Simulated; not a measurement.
**Run report: YHg, geometry relaxation**

The run: geometry relaxation of YHg (2 atoms in the cell). Method and program: DFT PBEsol, scalar-relativistic, plane waves, PAW, no spin polarisation.

The structure derives from an entry of the Crystallography Open Database. Figures and captions count atoms from 1; the log counts them from 0 in places.

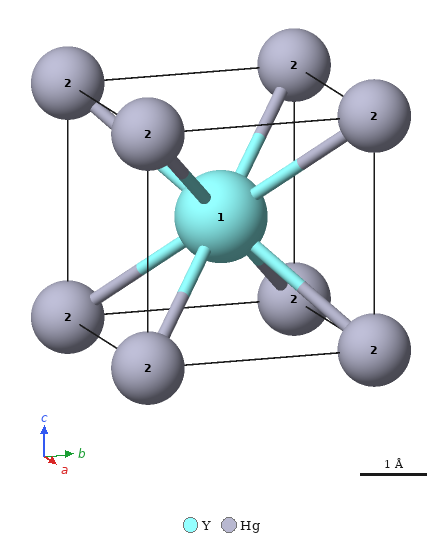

Fig. 1: The starting structure (ball-and-stick view of the cell of the calculation, seen slightly off an axis; atoms are numbered from 1 in the order of the input). Near neighbours in the crystal (not all of them lie inside the picture): Y has 8 Hg at 3.19 Å; Hg has 8 Y at 3.19 Å.

Results in brief:

- outcome: converged
- space group (tolerance 0.01 Å): Pm-3m (221)
- electrons treated: 31
- free energy: −17464.3127 eV
- Fermi energy: 13.965 eV
- gap on the k-point mesh: none (metallic)
- pressure: −0.01 GPa
- final volume: 49.27 Å³
- largest force (length of the vector) at the end: under 0.001 eV/Å
- final cell: a = 3.666 Å, b = 3.666 Å, c = 3.666 Å, α = 90.00°, β = 90.00°, γ = 90.00°
- hardware: 2 threads of Intel Xeon @ 2.90GHz (Ice Lake), 16 GiB of memory available, shared host
- wall time: 8.8 s (CPU time 17 s)
- peak memory: 0.46 GiB

Notes:

Spin–orbit coupling is left out, which matters for Hg.

Input file:
```yaml
crystal:
  lattice:
    - [3.68, 0.0, 0.0]
    - [0.0, 3.68, 0.0]
    - [0.0, 0.0, 3.68]
  atoms:
    - { symbol: "Y", position: [0.5, 0.5, 0.5] }
    - { symbol: Hg, position: [0.0, 0.0, 0.0] }
basis:
  ecutwfc: 420
kpoints:
  mp_grid: { grid: [12, 12, 12] }
hamiltonian:
  xc: pbesol
scf:
  occupations: { method: gaussian, width: 0.1 }
output:
  forces: true
  stress: true
  eigenvalues: true
  write_density: true
  write_potential: true
  elf: true
  volumetric_format: npy
relax:
  adjacent_minimum: "off"
  f_tol: 0.005
  max_steps: 80
  cell: { stress_tol: 0.05 }
```

Command:
```bash
dft run input.yaml --threads 2 --pin off --max-ram 5120MiB --backend cpu --events-out ev --progress --plain --runs-dir out
```

What the program printed:
```
Engine: dft, x86_64-unknown-linux-gnu
Pseudopotentials: kind: paw
Pseudopotential: Y, paw, valence charge 11, recommended cutoff 420 eV (normal), Y.paw
Pseudopotential: Hg, paw, valence charge 20, recommended cutoff 420 eV (normal), Hg.paw
Functional definition: PBEsol
  exchange = pbesol_x
  correlation = pbesol_c
Crystal: 2 atoms, lattice volume = 49.836 Å³
Basis set: ecut = 420 eV, 949 PW (Γ), exchange–correlation on 50×50×50 points (8 copies of the dense FFT grid, shifted against one another)
Bands: 20, of which v1, the nominal top of the filled ones, is band 16 counted from 1 (15 counted from 0)
Symmetry: 48 space group operations
Space group: Pm-3m (ITA 221), of the structure as read, at distance tolerance 3.7e-5 Å
k-points: 84 of 1728
Non-local potential: Y, projectors of the file, l = 0: 3, l = 1: 2, l = 2: 2, l = 3: 1
Non-local potential: Hg, projectors of the file, l = 0: 3, l = 1: 2, l = 2: 2, l = 3: 1
PAW form: soft (Blöchl's): semilocal exchange-correlation on the pseudo side does not see the compensation charge
PAW frozen core: Y, regenerated for the run's functional, and the local potential with it (the file was generated under x = pbe(κ = 0.804, μ = 0.2195149727645171), c = pbe(β = 0.06672455060314922))
PAW frozen core: Hg, regenerated for the run's functional, and the local potential with it (the file was generated under x = pbe(κ = 0.804, μ = 0.2195149727645171), c = pbe(β = 0.06672455060314922))
PAW one-centre angular grid: Y, 590 points (default); XC on 64 Gauss nodes
PAW one-centre angular grid: Hg, 590 points (default); XC on 64 Gauss nodes
Initial density: superposition of atomic densities (neutral atoms: chi_scale 0, normalization atom), corrected by the library's trained network
Initial wavefunctions: pseudopotential atomic-orbital guess
Functional: x = pbesol(κ = 0.804, μ = 0.12345679012345678), c = pbesol(β = 0.046)
SCF iter   1: F=—  HF=-17464.312427 eV  |F-HF|=—  |Δ(HF+E_count)|=         —  Δρ=3.59e-3  dr2=6.43e-3  ethr=1.77e-3  ⟨swp⟩=5.3  Hψ=6746  notcnv=0
preconditioner: auto → Kerker (q_TF=auto, 2.521 Å⁻¹)  [metal: Δε(μ)=0.015 eV  Ē_g=13.151 eV  σ=0.100 eV  W_gap=0.08  n_scr=18 (ndim 8)  ℏωp=24.1 eV  f_vac=0.000  D(μ)=2.02/eV (n_scr^D=18)]
SCF iter   2: F=—  HF=-17464.311770 eV  |F-HF|=—  |Δ(HF+E_count)|=   6.58e-4  Δρ=1.75e-3  dr2=1.62e-3  ethr=2.08e-5  ⟨swp⟩=2.1  Hψ=2823  notcnv=0
SCF iter   3: F=—  HF=-17464.311188 eV  |F-HF|=—  |Δ(HF+E_count)|=   5.81e-4  Δρ=4.60e-4  dr2=1.37e-4  ethr=5.24e-6  ⟨swp⟩=2.4  Hψ=2416  notcnv=0
SCF iter   4: F=—  HF=-17464.311147 eV  |F-HF|=—  |Δ(HF+E_count)|=   4.08e-5  Δρ=8.69e-5  dr2=2.54e-6  ethr=4.41e-7  ⟨swp⟩=2.2  Hψ=2499  notcnv=0
SCF iter   5: F=—  HF=-17464.311155 eV  |F-HF|=—  |Δ(HF+E_count)|=   7.50e-6  Δρ=1.69e-5  dr2=1.38e-7  ethr=8.19e-9  ⟨swp⟩=2.3  Hψ=2346  notcnv=0
SCF iter   6: F=-17464.311155 eV  HF=-17464.311155 eV  |F-HF|=1.78e-10  |Δ(HF+E_count)|=   1.39e-9  Δρ=3.49e-6  dr2=4.16e-9  ethr=3.23e-10  ⟨swp⟩=7.3  Hψ=9112  notcnv=0
SCF 1 converged in 6 iterations: F = -17464.311155 eV  dr2 = 4.16e-9
  greatest PAW one-centre occupation: 1.000 electrons in one spin orbital (limit 2), on the Hg atom at site 1 (counted from 0), in its partial waves of l = 0
relax step   1: F+E_penalty+E_count = -17464.31115486 eV  Δ(F+E_penalty+E_count) = +0.000e0 eV  max|allowed force component| = 3.879e-30 eV/Å  Δτ_max = 0.0000 Å  P = -0.840 GPa  Ω = 49.836 Å³  (6 SCF iters, dr2 threshold 1.00e-7 eV, accepted)
Crystal: 2 atoms, lattice volume = 48.883 Å³
Initial density: handed on by an earlier stage of this run
Initial wavefunctions: those handed on with the density
iter 1 solved again at ethr=1.55e-5 eV; its pass at ethr=3.10e-3 eV (dr2=4.79e-3 eV) is discarded
SCF iter   1: F=—  HF=-17464.313617 eV  |F-HF|=—  |Δ(HF+E_count)|=         —  Δρ=2.08e-3  dr2=4.80e-3  ethr=1.55e-5  ⟨swp⟩=1.2  Hψ=8372  notcnv=0
preconditioner: auto → Kerker (q_TF=auto, 2.529 Å⁻¹)  [metal: Δε(μ)=0.006 eV  Ē_g=13.214 eV  σ=0.100 eV  W_gap=0.03  n_scr=18 (ndim 8)  ℏωp=24.3 eV  f_vac=0.000  D(μ)=2.26/eV (n_scr^D=18)]
SCF iter   2: F=—  HF=-17464.312484 eV  |F-HF|=—  |Δ(HF+E_count)|=   1.13e-3  Δρ=9.43e-4  dr2=1.10e-3  ethr=1.55e-5  ⟨swp⟩=2.1  Hψ=2211  notcnv=0
SCF iter   3: F=—  HF=-17464.312152 eV  |F-HF|=—  |Δ(HF+E_count)|=   3.33e-4  Δρ=3.04e-4  dr2=5.83e-5  ethr=3.54e-6  ⟨swp⟩=2.0  Hψ=2262  notcnv=0
SCF iter   4: F=—  HF=-17464.312144 eV  |F-HF|=—  |Δ(HF+E_count)|=   7.36e-6  Δρ=3.97e-5  dr2=5.71e-7  ethr=1.88e-7  ⟨swp⟩=2.6  Hψ=2591  notcnv=0
SCF iter   5: F=-17464.312144 eV  HF=-17464.312144 eV  |F-HF|=1.95e-8  |Δ(HF+E_count)|=   4.34e-9  Δρ=9.81e-6  dr2=4.74e-8  ethr=6.45e-10  ⟨swp⟩=8.4  Hψ=10696  notcnv=0
SCF 2 converged in 5 iterations: F = -17464.312144 eV  dr2 = 4.74e-8
relax step   2: F+E_penalty+E_count = -17464.31214442 eV  Δ(F+E_penalty+E_count) = -9.896e-4 eV  max|allowed force component| = 1.394e-29 eV/Å  Δτ_max = 0.0000 Å  P = +0.578 GPa  Ω = 48.883 Å³  energy of the carried Pulay correction = +1.369e-4 eV  (5 SCF iters, dr2 threshold 2.00e-7 eV, accepted)
Crystal: 2 atoms, lattice volume = 49.267 Å³
iter 1 solved again at ethr=1.85e-6 eV; its pass at ethr=3.10e-3 eV (dr2=5.72e-4 eV) is discarded
SCF iter   1: F=—  HF=-17464.313000 eV  |F-HF|=—  |Δ(HF+E_count)|=         —  Δρ=8.42e-4  dr2=7.96e-4  ethr=1.85e-6  ⟨swp⟩=2.4  Hψ=8387  notcnv=0
preconditioner: auto → Kerker (q_TF=auto, 2.526 Å⁻¹)  [metal: Δε(μ)=0.010 eV  Ē_g=13.227 eV  σ=0.100 eV  W_gap=0.06  n_scr=18 (ndim 8)  ℏωp=24.2 eV  f_vac=0.000  D(μ)=2.07/eV (n_scr^D=18)]
SCF iter   2: F=—  HF=-17464.312816 eV  |F-HF|=—  |Δ(HF+E_count)|=   1.84e-4  Δρ=3.84e-4  dr2=1.83e-4  ethr=1.85e-6  ⟨swp⟩=2.1  Hψ=2207  notcnv=0
SCF iter   3: F=—  HF=-17464.312766 eV  |F-HF|=—  |Δ(HF+E_count)|=   4.98e-5  Δρ=1.21e-4  dr2=1.03e-5  ethr=5.90e-7  ⟨swp⟩=2.0  Hψ=2223  notcnv=0
SCF iter   4: F=-17464.312764 eV  HF=-17464.312764 eV  |F-HF|=3.19e-8  |Δ(HF+E_count)|=   2.67e-6  Δρ=1.91e-5  dr2=1.27e-7  ethr=6.45e-10  ⟨swp⟩=7.4  Hψ=11361  notcnv=0
SCF 3 converged in 4 iterations: F = -17464.312764 eV  dr2 = 1.27e-7
relax step   3: F+E_penalty+E_count = -17464.31276376 eV  Δ(F+E_penalty+E_count) = -6.193e-4 eV  max|allowed force component| = 1.170e-29 eV/Å  Δτ_max = 0.0000 Å  P = -0.011 GPa  Ω = 49.267 Å³  energy of the carried Pulay correction = +8.145e-5 eV  (4 SCF iters, dr2 threshold 2.00e-7 eV, accepted)
Initial wavefunctions: pseudopotential atomic-orbital guess (no wavefunctions were taken with the density)
iter 1 solved again at ethr=5.00e-9 eV; its pass at ethr=3.10e-3 eV (dr2=1.55e-6 eV) is discarded
SCF iter   1: F=—  HF=-17464.312673 eV  |F-HF|=—  |Δ(HF+E_count)|=         —  Δρ=2.41e-5  dr2=1.24e-7  ethr=5.00e-9  ⟨swp⟩=4.1  Hψ=11806  notcnv=0
preconditioner: auto → Kerker (q_TF=auto, 2.526 Å⁻¹)  [metal: Δε(μ)=0.023 eV  Ē_g=13.209 eV  σ=0.100 eV  W_gap=0.13  n_scr=18 (ndim 8)  ℏωp=24.2 eV  f_vac=0.000  D(μ)=2.12/eV (n_scr^D=18)]
SCF iter   2: F=—  HF=-17464.312678 eV  |F-HF|=—  |Δ(HF+E_count)|=   5.38e-6  Δρ=1.39e-5  dr2=4.87e-8  ethr=4.01e-10  ⟨swp⟩=1.0  Hψ=1684  notcnv=0
SCF iter   3: F=—  HF=-17464.312678 eV  |F-HF|=—  |Δ(HF+E_count)|=   2.14e-9  Δρ=1.78e-6  dr2=2.41e-9  ethr=1.57e-10  ⟨swp⟩=1.6  Hψ=1841  notcnv=0
SCF iter   4: F=—  HF=-17464.312678 eV  |F-HF|=—  |Δ(HF+E_count)|=  3.97e-10  Δρ=4.15e-7  dr2=1.35e-10  ethr=7.79e-12  ⟨swp⟩=2.2  Hψ=2212  notcnv=0
SCF iter   5: F=-17464.312678 eV  HF=-17464.312678 eV  |F-HF|=3.64e-12  |Δ(HF+E_count)|=  2.18e-11  Δρ=1.38e-7  dr2=7.00e-12  ethr=1.00e-12  ⟨swp⟩=5.8  Hψ=6805  notcnv=0
SCF 4 converged in 5 iterations: F = -17464.312678 eV  dr2 = 7.00e-12
relax step   4: F+E_penalty+E_count = -17464.31267823 eV  Δ(F+E_penalty+E_count) = +8.553e-5 eV  max|allowed force component| = 3.445e-29 eV/Å  Δτ_max = 0.0000 Å  P = -0.010 GPa  Ω = 49.267 Å³  stress off target by 1.02e-2 GPa  SCF on the basis re-selected at this cell (its energy is not comparable with the rows above)  (5 SCF iters)
```

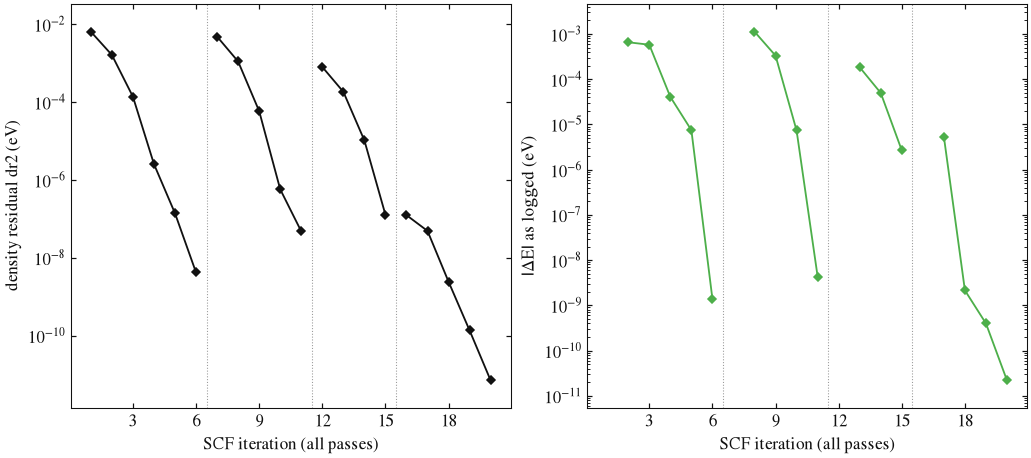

Fig. 2: Convergence of the self-consistent field: density residual dr2 and size of the energy change against the SCF iteration. The dotted lines part the SCF passes of the relaxation: geometry steps, rejected trials and re-solves on a re-selected basis. The passes take 6, 5, 4 and 5 iterations.

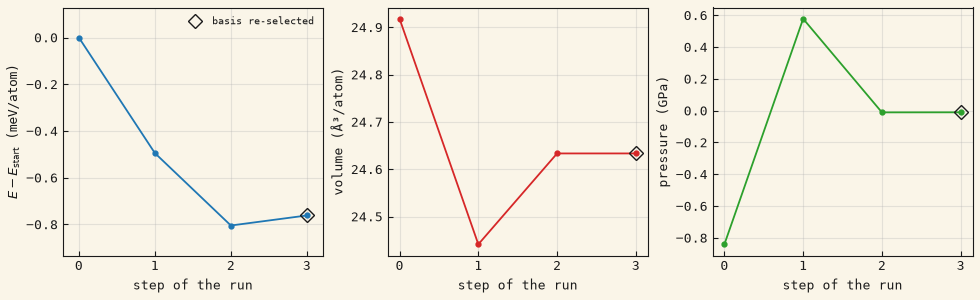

Fig. 3: Progress of the relaxation, step by step (the first geometry is step 0 here and step 1 in the log). After 2 geometry steps the energy has fallen by 0.8 meV per atom. All forces vanish by symmetry, so only the cell relaxes. The pressure goes from −0.84 to −0.01 GPa. The atoms keep their places relative to the cell (all moves are under 0.005 Å). Cell: a = b = c 3.680 → 3.666 Å (−0.4 %). Volume −1.1 %. Distances before and after: Y1–Hg2 3.187 → 3.175 Å. The space group stays Pm-3m (No. 221). A last SCF at the same geometry on a re-selected plane-wave basis shifts the energy by +0.0 meV per atom. (Atoms are counted from 1 in the order of the input.)

```
basis re-selected at this cell: Δ(F+E_penalty+E_count) = +8.553e-5 eV, ΔP = +0.000 GPa vs the last step (what re-selecting the basis moved, of the pressure what is left beyond the Pulay correction that the steps carried, after the strain that the cell walked since its last selection, with what the two solves' SCF thresholds leave and, on support functions, any second-order correction that the steps lacked; it is no measure of the basis error at this ecutwfc). This SCF's stress stands 1.02e-2 GPa from its target on what of the cell is left free (relax.cell.stress_tol is 5.00e-2 GPa) and its largest allowed force component is 3.44e-29 eV/Å (relax.f_tol is 5.00e-3 eV/Å): within both
SCF converged after 5 iterations
Free energy (F): -17464.312678 eV
Harris-Foulkes:  -17464.312678 eV  (|F-HF|=3.64e-12)
Internal energy: -17464.302089 eV  (E = F + TS)
E sigma→0 (E₀):  -17464.307384 eV
Entropy (-TS):   -0.010589 eV (-5.295 meV/atom)
Fermi energy:    13.964719 eV
--- Per-component energies (eV) ---
  E_band       = -493.534815
  E_kinetic    = 909.634293
  E_local      = -3305.953155  (includes V_loc(G=0)·N_el)
  E_nonlocal   = 124.158592
  E_hartree    = 1368.379688
  E_xc         = -392.633330
  E_vxc        = -462.495694  (∫ρ·V_xc dr)
  E_paw        = -12572.157406  (= ΣΔE_a)
  E_vpaw       = -495.639277  (= ΣTr[D̂ρ^β])
  E_aug_tail   = 0.000883  (compensation charges beyond the density's cutoff)
  E_ewald      = -3596.209080
  E_core_change = 0.477424  (= ΣΔE_core)
  E_smearing   = -0.010589  (= −TS)
  E_closure    = 0.000000  (closes the sum)
  Σ components = -17464.312678   (vs F -17464.312678, Δ=0.00e0)
--- Forces (eV/Å), atoms counted from 1 ---
  atom   1  Y      0.00000000    -0.00000000    -0.00000000
  atom   2  Hg     0.00000000     0.00000000    -0.00000000
  max |Σ_I F_I| component: 7.42e-29 eV/Å
--- Stress (GPa, compression-positive) ---
       -0.010237       0.000000      -0.000000
        0.000000      -0.010237      -0.000000
       -0.000000      -0.000000      -0.010237
  P = ⅓ Tr σ = -0.0102 GPa (-0.102 kbar)
--- Band table (eV; the first three rows and the last of 84) ---
  k-point 0: bands = ["-101.5393", "-49.8893", "-49.8893", "-49.8893", "-29.0669", "-8.9752", "-8.9752", "-8.9752", "5.9127", "6.1781", "6.1781", "6.7847", "6.7847", "6.7847", "14.2224", "14.2224", "17.8410", "17.8410", "17.8410", "18.4411"]
  k-point 1: bands = ["-101.5393", "-49.8895", "-49.8893", "-49.8893", "-29.0657", "-8.9945", "-8.9740", "-8.9740", "6.0114", "6.1889", "6.2178", "6.7768", "6.7768", "6.7890", "14.1898", "14.2046", "17.2057", "17.2057", "17.8221", "17.9679"]
  k-point 2: bands = ["-101.5393", "-49.8900", "-49.8893", "-49.8893", "-29.0624", "-9.0466", "-8.9706", "-8.9706", "6.2185", "6.2209", "6.4106", "6.7556", "6.7556", "6.8010", "13.9353", "14.1553", "16.4581", "16.4581", "17.3068", "17.7707"]
  k-point 83: bands = ["-101.5392", "-49.8917", "-49.8917", "-49.8917", "-29.0161", "-9.1801", "-9.1801", "-9.1801", "6.4554", "6.4554", "6.4554", "7.2184", "7.2184", "11.9253", "11.9253", "11.9253", "12.0825", "18.9395", "18.9395", "19.4383"]
--- Relaxed structure (3 steps of the walk, 3 accepted, 1 SCFs on fresh bases) ---
  F+E_penalty+E_count = -17464.31267823 eV   max|allowed force component| = 3.445e-29 eV/Å   (the final SCF, on the basis selected at the relaxed cell)
  cell:  # Å, volume = 49.2669 Å³
    - [3.6659378213476637, -8.345696425678021e-34, 1.925929944387236e-34]
    - [-6.419766481290786e-34, 3.6659378213476637, -6.419766481290786e-35]
    - [1.925929944387236e-34, -6.419766481290786e-35, 3.6659378213476637]
  atoms:
    - { symbol: Y, position: [0.49999999999999994, 0.49999999999999994, 0.49999999999999994] }
    - { symbol: Hg, position: [-1.908048801334727e-36, -2.725784001956335e-37, 2.725784001847255e-37] }
```

Trajectory as extended XYZ (Å, eV, eV/Å), 4 frames, from step=1 to step=4:
```
2
Lattice="3.6800 0.0000 0.0000 0.0000 3.6800 0.0000 0.0000 0.0000 3.6800" Properties=species:S:1:pos:R:3:forces:R:3 step=1 energy=-17464.31115 pressure_GPa=-0.84
Y     1.8400    1.8400    1.8400    0.0000   0.0000   0.0000
Hg    0.0000    0.0000    0.0000    0.0000   0.0000   0.0000
2
Lattice="3.6564 0.0000 0.0000 0.0000 3.6564 0.0000 0.0000 0.0000 3.6564" Properties=species:S:1:pos:R:3:forces:R:3 step=2 energy=-17464.31214 pressure_GPa=0.58
Y     1.8282    1.8282    1.8282    0.0000   0.0000   0.0000
Hg    0.0000    0.0000    0.0000    0.0000   0.0000   0.0000
2
Lattice="3.6659 0.0000 0.0000 0.0000 3.6659 0.0000 0.0000 0.0000 3.6659" Properties=species:S:1:pos:R:3:forces:R:3 step=3 energy=-17464.31276 pressure_GPa=-0.01
Y     1.8330    1.8330    1.8330    0.0000   0.0000   0.0000
Hg    0.0000    0.0000    0.0000    0.0000   0.0000   0.0000
2
Lattice="3.6659 0.0000 0.0000 0.0000 3.6659 0.0000 0.0000 0.0000 3.6659" Properties=species:S:1:pos:R:3:forces:R:3 step=4 energy=-17464.31268 pressure_GPa=-0.01
Y     1.8330    1.8330    1.8330    0.0000   0.0000   0.0000
Hg    0.0000    0.0000    0.0000    0.0000   0.0000   0.0000
```

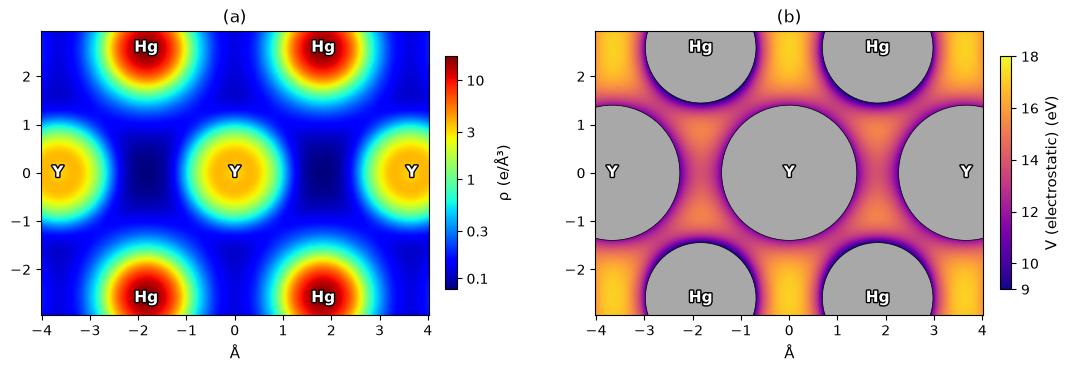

Fig. 4: (a) valence charge density (pseudo); (b) electrostatic potential energy of an electron on the (011̄) plane of the conventional cell. Grey discs, where drawn, cover atomic cores. The plane passes through Y and Hg nuclei. Y–Hg (3.17 Å): ρ at the midpoint is about 0.17 e/Å³. Away from the nuclei the density in this plane falls to 0.08 e/Å³ at its lowest. Outside the cores the potential energy rises away from the atoms and is highest about 1.8 Å from the nearest atoms; outside the discs it spans about 8 eV, and its zero is arbitrary. The plotted fields are those of the smooth pseudo-waves, so they aren't physical inside the PAW spheres.
